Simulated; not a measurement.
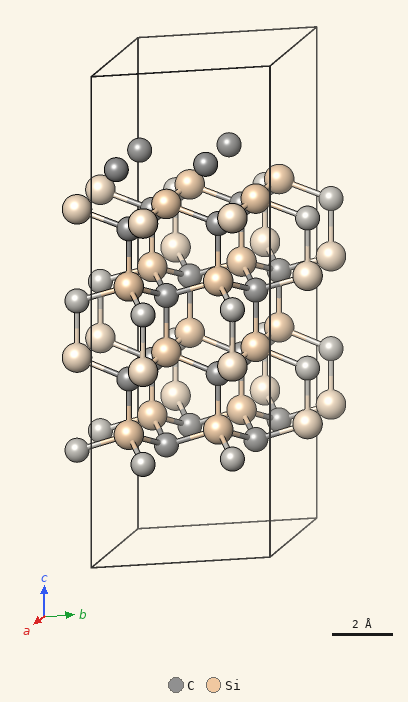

*The structure (ball-and-stick view of the 2 × 2 repeat of the cell, with the vacuum cut short, seen slightly off an axis; neighbours outside the cell are drawn fainter). An atom can appear more than once, as a periodic image.*

## Si$_{4}$C$_{5}$: single-point calculation (part 1 of 2)

Si$_{4}$C$_{5}$ (slab, 9 atoms in the cell), computed with DFT PBE, scalar-relativistic, plane waves, PAW, PAW set soft_1, spin-polarised.

The structure derives from an entry of the Crystallography Open Database. Figures and captions count atoms from 1; the log counts them from 0 in places.

## Output
```
Engine: dft, x86_64-unknown-linux-gnu
Pseudopotentials: kind: paw
Pseudopotential: C, paw, valence charge 4, recommended cutoff 420 eV (normal), [file]
Pseudopotential: Si, paw, valence charge 4, recommended cutoff 420 eV (normal), [file]
Functional definition: PBE
  parameter kappa = 0.804
  parameter beta = 0.06672455060314922
  exchange = pbe_x(kappa = kappa, mu = beta*pi^2/3)
  correlation = pbe_c(beta = beta)
Crystal: 9 atoms, lattice volume = 208.927 Å³
Basis set: ecut = 420 eV, 4057 PW (Γ), exchange–correlation on 48×48×360 points (8 copies of the dense FFT grid, shifted against one another)
Bands: 28, of which v1, the nominal top of the filled ones, is band 18 counted from 1 (17 counted from 0)
Symmetry: 2 space group operations
k-points: 25 of 81 (time reversal used)
Non-local potential: C, projectors of the file, l = 0: 2, l = 1: 2, l = 2: 1
Non-local potential: Si, projectors of the file, l = 0: 2, l = 1: 2, l = 2: 1
PAW form: soft (Blöchl's): semilocal exchange-correlation on the pseudo side does not see the compensation charge
PAW one-centre angular grid: C, 110 points (default); XC on 64 Gauss nodes
PAW one-centre angular grid: Si, 110 points (default); XC on 64 Gauss nodes
Initial density: superposition of atomic densities (neutral atoms: chi_scale 0, normalization atom)
Starting moments: Σ|m| = 2 μB on 1 of 9 sites
Initial wavefunctions: pseudopotential atomic-orbital guess
Functional: x = pbe(κ = 0.804, μ = 0.2195149727645171), c = pbe(β = 0.06672455060314922)
SCF iter   1: F=—  HF=-3798.440862 eV  |F-HF|=—  |Δ(HF+E_count)|=         —  Δρ=5.47e-2 (↑5.47e-2 ↓4.88e-2)  dr2=7.24e1  dr2_m=4.70e-1  M=0.799 μB ∫|m|=0.912 μB  β_m=0.30  ethr=3.10e-3  p=0.000 e·Å  D=1.24e-7 V/Å  ΔV_dip=-0.00 eV  dr2_dipole=3.43e1  V_vac-E_F(+/−)=7.90/7.90 eV  ⟨swp⟩=9.3  Hψ=9908  notcnv=0  defer=26
efield: sawtooth ramp at fractional position 0.8324 (placed from the atoms, in the widest stretch of the axis that holds none; the zero of the levels goes with the place), width 0.0400; the density the first Hamiltonian is built on has a dipole p = 0.000 e·Å; the dipole correction subtracts the counter field D = 1.24e-7 V/Å, which shifts the + side's vacuum level by -0.00 eV against the − side's; the planar-averaged density in the ramp window peaks in size at 2.3e-7 e/Å³
preconditioner: auto → LDOS  [metal: Δε(μ)=0.030 eV  Ē_g=11.750 eV  σ=0.050 eV  W_gap=0.32  n_scr=16 (ndim 8)  ℏωp=15.4 eV  f_vac=0.476  D(μ)=2.17/eV (n_scr^D=10)]
spin=Collinear: LDOS preconditioning applied to the charge; magnetization (m = ρ↑ − ρ↓) channel mixes plain (no charge-response kernel on spin).
SCF iter   2: F=—  HF=-3880.013780 eV  |F-HF|=—  |Δ(HF+E_count)|=    8.16e1  Δρ=1.05e-1 (↑9.29e-2 ↓1.05e-1)  dr2=3.17e3  dr2_m=4.23e-1  M=0.601 μB ∫|m|=0.679 μB  β_m=0.30  ethr=3.10e-3  p=1.022 e·Å  D=8.85e-1 V/Å  ΔV_dip=-22.34 eV  dr2_dipole=1.86e3  V_vac-E_F(+/−)=1.06/23.41 eV  ⟨swp⟩=11.2  Hψ=7288  notcnv=0  defer=237  κ⁻¹=1.0e0(r=1)
SCF iter   3: F=—  HF=-3793.587199 eV  |F-HF|=—  |Δ(HF+E_count)|=    8.64e1  Δρ=3.23e-2 (↑3.23e-2 ↓3.15e-2)  dr2=2.76e1  dr2_m=1.41e-2  M=1.096 μB ∫|m|=1.108 μB  β_m=0.30  ethr=3.10e-3  p=0.109 e·Å  D=9.46e-2 V/Å  ΔV_dip=-2.39 eV  dr2_dipole=1.40e1  V_vac-E_F(+/−)=6.41/8.80 eV  ⟨swp⟩=5.6  Hψ=5362  notcnv=0  defer=218  κ⁻¹=7.6e-4(r=2)
SCF iter   4: F=—  HF=-3791.756412 eV  |F-HF|=—  |Δ(HF+E_count)|=    1.83e0  Δρ=2.10e-2 (↑2.10e-2 ↓1.70e-2)  dr2=1.77e1  dr2_m=8.55e-2  M=0.522 μB ∫|m|=0.597 μB  β_m=0.30  ethr=3.10e-3  p=0.035 e·Å  D=3.01e-2 V/Å  ΔV_dip=-0.76 eV  dr2_dipole=1.01e1  V_vac-E_F(+/−)=7.05/7.80 eV  ⟨swp⟩=4.2  Hψ=3230  notcnv=0  defer=187  κ⁻¹=3.2e-4(r=3)
SCF iter   5: F=—  HF=-3791.470815 eV  |F-HF|=—  |Δ(HF+E_count)|=   2.86e-1  Δρ=1.97e-2 (↑1.77e-2 ↓1.97e-2)  dr2=4.99e1  dr2_m=9.94e-3  M=0.925 μB ∫|m|=0.952 μB  β_m=1.00  ethr=3.10e-3  p=0.089 e·Å  D=7.67e-2 V/Å  ΔV_dip=-1.93 eV  dr2_dipole=3.45e1  V_vac-E_F(+/−)=5.74/7.67 eV  ⟨swp⟩=3.6  Hψ=3032  notcnv=0  defer=192  κ⁻¹=3.3e-5(r=4)
SCF iter   6: F=—  HF=-3791.435640 eV  |F-HF|=—  |Δ(HF+E_count)|=   3.52e-2  Δρ=1.90e-2 (↑1.90e-2 ↓1.28e-2)  dr2=3.59e1  dr2_m=7.01e-2  M=0.265 μB ∫|m|=0.357 μB  β_m=0.30  ethr=3.10e-3  p=0.002 e·Å  D=1.66e-3 V/Å  ΔV_dip=-0.04 eV  dr2_dipole=2.45e1  V_vac-E_F(+/−)=6.79/6.84 eV  ⟨swp⟩=3.3  Hψ=2261  notcnv=0  defer=194  κ⁻¹=6.5e-6(r=5)
SCF iter   7: F=—  HF=-3791.085776 eV  |F-HF|=—  |Δ(HF+E_count)|=   3.50e-1  Δρ=1.02e-2 (↑1.02e-2 ↓4.00e-3)  dr2=8.36e0  dr2_m=2.90e-2  M=0.428 μB ∫|m|=0.476 μB  β_m=0.30  ethr=3.10e-3  p=0.026 e·Å  D=2.23e-2 V/Å  ΔV_dip=-0.56 eV  dr2_dipole=5.71e0  V_vac-E_F(+/−)=6.22/6.78 eV  ⟨swp⟩=1.8  Hψ=1824  notcnv=0  defer=183  κ⁻¹=2.1e-6(r=6)
SCF iter   8: F=—  HF=-3791.062008 eV  |F-HF|=—  |Δ(HF+E_count)|=   2.38e-2  Δρ=8.11e-3 (↑8.11e-3 ↓2.34e-3)  dr2=4.62e0  dr2_m=2.06e-2  M=0.526 μB ∫|m|=0.559 μB  β_m=0.30  ethr=3.10e-3  p=0.033 e·Å  D=2.88e-2 V/Å  ΔV_dip=-0.73 eV  dr2_dipole=3.13e0  V_vac-E_F(+/−)=6.06/6.79 eV  ⟨swp⟩=1.0  Hψ=1267  notcnv=0  defer=180  κ⁻¹=8.0e-8(r=7)
SCF iter   9: F=—  HF=-3791.043534 eV  |F-HF|=—  |Δ(HF+E_count)|=   1.85e-2  Δρ=5.66e-3 (↑5.66e-3 ↓3.52e-3)  dr2=4.93e-1  dr2_m=3.62e-2  M=0.794 μB ∫|m|=0.813 μB  β_m=1.00  ethr=3.10e-3  p=0.044 e·Å  D=3.80e-2 V/Å  ΔV_dip=-0.96 eV  dr2_dipole=3.18e-1  V_vac-E_F(+/−)=5.86/6.82 eV  ⟨swp⟩=1.0  Hψ=1226  notcnv=0  defer=180  κ⁻¹=2.8e-8(r=8)
SCF iter  10: F=—  HF=-3791.143033 eV  |F-HF|=—  |Δ(HF+E_count)|=   9.95e-2  Δρ=5.73e-3 (↑5.73e-3 ↓5.11e-3)  dr2=1.35e-2  dr2_m=5.51e-2  M=1.224 μB ∫|m|=1.231 μB  β_m=1.00  ethr=1.37e-3  p=0.041 e·Å  D=3.58e-2 V/Å  ΔV_dip=-0.90 eV  dr2_dipole=2.63e-3  V_vac-E_F(+/−)=5.73/6.63 eV  ⟨swp⟩=2.2  Hψ=1783  notcnv=0  defer=183  κ⁻¹=4.8e-8(r=8)
SCF iter  11: F=—  HF=-3791.245647 eV  |F-HF|=—  |Δ(HF+E_count)|=   1.03e-1  Δρ=3.61e-3 (↑2.69e-3 ↓3.61e-3)  dr2=5.28e-1  dr2_m=1.41e-2  M=1.415 μB ∫|m|=1.434 μB  β_m=1.00  ethr=3.74e-5  p=0.041 e·Å  D=3.52e-2 V/Å  ΔV_dip=-0.89 eV  dr2_dipole=3.84e-1  V_vac-E_F(+/−)=5.60/6.48 eV  ⟨swp⟩=3.3  Hψ=3539  notcnv=0  defer=178  κ⁻¹=3.7e-7(r=8)
SCF iter  12: F=—  HF=-3791.278596 eV  |F-HF|=—  |Δ(HF+E_count)|=   3.29e-2  Δρ=2.70e-3 (↑2.70e-3 ↓2.28e-3)  dr2=9.01e-1  dr2_m=2.65e-3  M=1.482 μB ∫|m|=1.510 μB  β_m=1.00  ethr=3.74e-5  p=0.044 e·Å  D=3.78e-2 V/Å  ΔV_dip=-0.95 eV  dr2_dipole=6.55e-1  V_vac-E_F(+/−)=5.59/6.54 eV  ⟨swp⟩=2.6  Hψ=2265  notcnv=0  defer=179  κ⁻¹=5.0e-7(r=8)
SCF iter  13: F=—  HF=-3791.290117 eV  |F-HF|=—  |Δ(HF+E_count)|=   1.15e-2  Δρ=3.10e-3 (↑3.10e-3 ↓2.22e-3)  dr2=1.20e0  dr2_m=1.45e-3  M=1.533 μB ∫|m|=1.563 μB  β_m=1.00  ethr=3.74e-5  p=0.046 e·Å  D=4.00e-2 V/Å  ΔV_dip=-1.01 eV  dr2_dipole=8.70e-1  V_vac-E_F(+/−)=5.56/6.57 eV  ⟨swp⟩=2.4  Hψ=1607  notcnv=0  defer=179  κ⁻¹=2.8e-7(r=8)
SCF iter  14: F=—  HF=-3791.290354 eV  |F-HF|=—  |Δ(HF+E_count)|=   2.37e-4  Δρ=3.01e-3 (↑3.01e-3 ↓2.13e-3)  dr2=1.11e0  dr2_m=7.16e-4  M=1.545 μB ∫|m|=1.578 μB  β_m=1.00  ethr=3.74e-5  p=0.045 e·Å  D=3.87e-2 V/Å  ΔV_dip=-0.98 eV  dr2_dipole=8.02e-1  V_vac-E_F(+/−)=5.58/6.56 eV  ⟨swp⟩=1.1  Hψ=1224  notcnv=0  defer=179  κ⁻¹=3.9e-6(r=8)
SCF iter  15: F=—  HF=-3791.286524 eV  |F-HF|=—  |Δ(HF+E_count)|=   3.83e-3  Δρ=2.91e-3 (↑2.91e-3 ↓2.08e-3)  dr2=1.02e0  dr2_m=5.16e-4  M=1.549 μB ∫|m|=1.585 μB  β_m=1.20  ethr=3.74e-5  p=0.041 e·Å  D=3.58e-2 V/Å  ΔV_dip=-0.90 eV  dr2_dipole=7.37e-1  V_vac-E_F(+/−)=5.60/6.50 eV  ⟨swp⟩=1.0  Hψ=1281  notcnv=0  defer=179
Mixer restart at iter 15: flushing history
spin-set hold released at iteration 15 (site moments' squared step at or under half its running peak, from the soft ceiling on): the magnetisation degrees of freedom join the quasi-Newton model from the next iteration; the mixer history was flushed
SCF iter  16: F=—  HF=-3791.268331 eV  |F-HF|=—  |Δ(HF+E_count)|=   1.82e-2  Δρ=2.02e-3 (↑2.02e-3 ↓1.81e-3)  dr2=6.94e-1  dr2_m=8.73e-5  M=1.532 μB ∫|m|=1.572 μB  β_m=0.65  ethr=3.74e-5  p=0.031 e·Å  D=2.71e-2 V/Å  ΔV_dip=-0.68 eV  dr2_dipole=5.02e-1  V_vac-E_F(+/−)=5.62/6.30 eV  ⟨swp⟩=2.5  Hψ=1906  notcnv=0  defer=182
density mixer auto → msr1: a metal under ldos (density of states about μ 0.76 of a free-electron gas's, 16 screened modes)
SCF iter  17: F=—  HF=-3791.241491 eV  |F-HF|=—  |Δ(HF+E_count)|=   2.68e-2  Δρ=2.45e-3 (↑2.45e-3 ↓1.81e-3)  dr2=1.17e-1  dr2_m=6.18e-3  M=1.356 μB ∫|m|=1.412 μB  β_m=0.80  ethr=3.74e-5  p=-0.005 e·Å  D=-4.24e-3 V/Å  ΔV_dip=0.11 eV  dr2_dipole=8.00e-2  V_vac-E_F(+/−)=5.73/5.62 eV  ⟨swp⟩=4.1  Hψ=2856  notcnv=0  defer=189
SCF iter  18: F=—  HF=-3791.245198 eV  |F-HF|=—  |Δ(HF+E_count)|=   3.71e-3  Δρ=9.33e-4 (↑9.33e-4 ↓7.84e-4)  dr2=2.25e-3  dr2_m=1.22e-3  M=1.372 μB ∫|m|=1.420 μB  β_m=0.88  ethr=3.74e-5  p=0.005 e·Å  D=4.57e-3 V/Å  ΔV_dip=-0.12 eV  dr2_dipole=1.30e-3  V_vac-E_F(+/−)=5.68/5.80 eV  ⟨swp⟩=2.6  Hψ=2413  notcnv=0  defer=190
SCF iter  19: F=—  HF=-3791.247223 eV  |F-HF|=—  |Δ(HF+E_count)|=   2.03e-3  Δρ=3.70e-4 (↑3.70e-4 ↓3.30e-4)  dr2=4.80e-4  dr2_m=1.58e-4  M=1.345 μB ∫|m|=1.389 μB  β_m=0.84  ethr=6.25e-6  p=0.005 e·Å  D=4.49e-3 V/Å  ΔV_dip=-0.11 eV  dr2_dipole=1.29e-4  V_vac-E_F(+/−)=5.67/5.79 eV  ⟨swp⟩=2.2  Hψ=2104  notcnv=0  defer=189
SCF iter  20: F=—  HF=-3791.247517 eV  |F-HF|=—  |Δ(HF+E_count)|=   2.94e-4  Δρ=1.53e-4 (↑1.34e-4 ↓1.53e-4)  dr2=2.39e-4  dr2_m=1.94e-5  M=1.333 μB ∫|m|=1.376 μB  β_m=0.76  ethr=1.33e-6  p=0.005 e·Å  D=4.37e-3 V/Å  ΔV_dip=-0.11 eV  dr2_dipole=7.15e-5  V_vac-E_F(+/−)=5.68/5.79 eV  ⟨swp⟩=3.0  Hψ=2445  notcnv=0  defer=189
SCF iter  21: F=—  HF=-3791.247525 eV  |F-HF|=—  |Δ(HF+E_count)|=   7.65e-6  Δρ=8.73e-5 (↑8.73e-5 ↓6.81e-5)  dr2=4.13e-5  dr2_m=9.97e-6  M=1.333 μB ∫|m|=1.376 μB  β_m=0.85  ethr=6.64e-7  p=0.005 e·Å  D=4.36e-3 V/Å  ΔV_dip=-0.11 eV  dr2_dipole=1.39e-5  V_vac-E_F(+/−)=5.68/5.79 eV  ⟨swp⟩=2.2  Hψ=2037  notcnv=0  defer=189
SCF iter  22: F=—  HF=-3791.247565 eV  |F-HF|=—  |Δ(HF+E_count)|=   3.99e-5  Δρ=4.54e-5 (↑4.54e-5 ↓4.04e-5)  dr2=1.57e-5  dr2_m=2.78e-6  M=1.334 μB ∫|m|=1.376 μB  β_m=0.79  ethr=1.15e-7  p=0.005 e·Å  D=4.25e-3 V/Å  ΔV_dip=-0.11 eV  dr2_dipole=1.34e-6  V_vac-E_F(+/−)=5.68/5.79 eV  ⟨swp⟩=2.2  Hψ=2174  notcnv=0  defer=189
SCF iter  23: F=—  HF=-3791.247574 eV  |F-HF|=—  |Δ(HF+E_count)|=   8.82e-6  Δρ=2.25e-5 (↑2.25e-5 ↓1.80e-5)  dr2=3.46e-6  dr2_m=5.23e-7  M=1.333 μB ∫|m|=1.375 μB  β_m=0.72  ethr=4.37e-8  p=0.005 e·Å  D=4.15e-3 V/Å  ΔV_dip=-0.10 eV  dr2_dipole=2.69e-7  V_vac-E_F(+/−)=5.68/5.78 eV  ⟨swp⟩=2.4  Hψ=2148  notcnv=0  defer=189
SCF iter  24: F=—  HF=-3791.247575 eV  |F-HF|=—  |Δ(HF+E_count)|=   1.37e-6  Δρ=6.55e-6 (↑6.55e-6 ↓6.02e-6)  dr2=1.07e-7  dr2_m=6.55e-8  M=1.333 μB ∫|m|=1.375 μB  β_m=0.75  ethr=9.60e-9  p=0.005 e·Å  D=4.16e-3 V/Å  ΔV_dip=-0.10 eV  dr2_dipole=4.41e-9  V_vac-E_F(+/−)=5.68/5.78 eV  ⟨swp⟩=2.9  Hψ=2380  notcnv=0  defer=189
SCF iter  25: F=—  HF=-3791.247575 eV  |F-HF|=—  |Δ(HF+E_count)|=   1.92e-7  Δρ=2.49e-6 (↑2.47e-6 ↓2.49e-6)  dr2=2.93e-8  dr2_m=9.34e-9  M=1.333 μB ∫|m|=1.375 μB  β_m=0.87  ethr=2.78e-10  p=0.005 e·Å  D=4.17e-3 V/Å  ΔV_dip=-0.11 eV  dr2_dipole=4.71e-9  V_vac-E_F(+/−)=5.68/5.78 eV  ⟨swp⟩=26.3  Hψ=15893  notcnv=0
iter 26 met the thresholds in force, and the SCF goes on: an eigenvalue changes by 1.54 meV, over its tolerance of 0.50 meV (output.eigenvalues, Limitations)
SCF iter  26: F=-3791.247575 eV  HF=-3791.247575 eV  |F-HF|=1.21e-8  |Δ(HF+E_count)|=   5.16e-8  Δρ=9.73e-7 (↑7.84e-7 ↓9.73e-7)  dr2=1.62e-8  dr2_m=9.26e-10  M=1.333 μB ∫|m|=1.375 μB  β_m=0.90  ethr=8.13e-11  p=0.005 e·Å  D=4.20e-3 V/Å  ΔV_dip=-0.11 eV  dr2_dipole=8.85e-9  V_vac-E_F(+/−)=5.68/5.78 eV  ⟨swp⟩=11.5  Hψ=9551  notcnv=0
SCF iter  27: F=-3791.247575 eV  HF=-3791.247575 eV  |F-HF|=3.27e-9  |Δ(HF+E_count)|=   8.06e-9  Δρ=5.26e-7 (↑5.26e-7 ↓4.24e-7)  dr2=4.00e-9  dr2_m=1.46e-10  M=1.333 μB ∫|m|=1.375 μB  ethr=4.49e-11  p=0.005 e·Å  D=4.20e-3 V/Å  ΔV_dip=-0.11 eV  dr2_dipole=1.74e-9  V_vac-E_F(+/−)=5.68/5.78 eV  ⟨swp⟩=8.7  Hψ=9353  notcnv=0
SCF 1 converged in 27 iterations: F = -3791.247575 eV  dr2 = 4.00e-9
  greatest PAW one-centre occupation: 0.757 electrons in one spin orbital (limit 2), on the C atom at site 8 (counted from 0), in its partial waves of l = 0
```

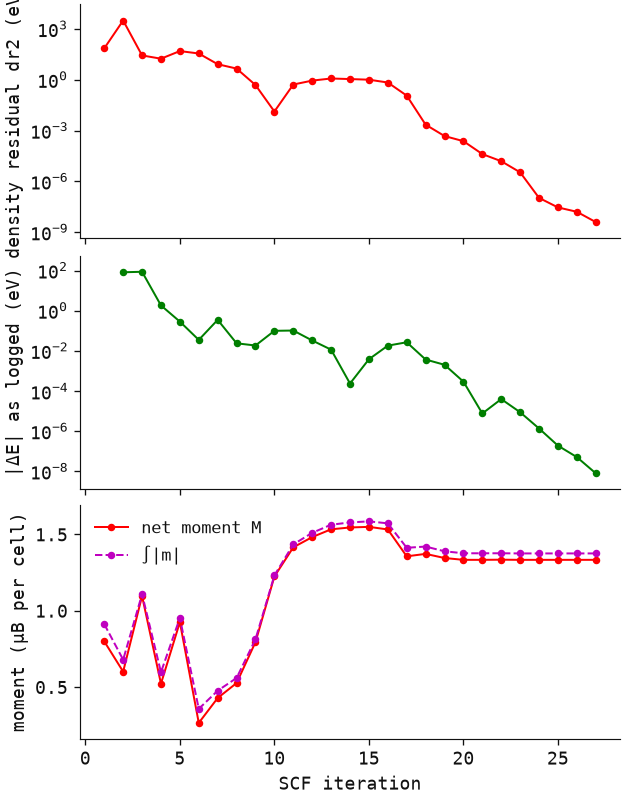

*Convergence of the self-consistent field: density residual dr2, size of the energy change and magnetic moment against the SCF iteration.*

The residual falls unevenly and jumps up by a factor of two or more 3 times on the way down. The net moment goes from 0.8 to 1.3 μB per cell, with excursions between 0.3 and 1.5 on the way.

Cost: the PBE single point behind this (9 atoms in its input) needed 57 s (wall time) on one thread of Intel Xeon Platinum 8488C (Sapphire Rapids), with a peak memory of 0.58 GiB. Launch command: `dft run input.yaml --threads 1 --pin off --max-ram 3072MiB --backend cpu --events-out ev --progress --plain --runs-dir out`. The host was shared with other jobs. The program was a development build.
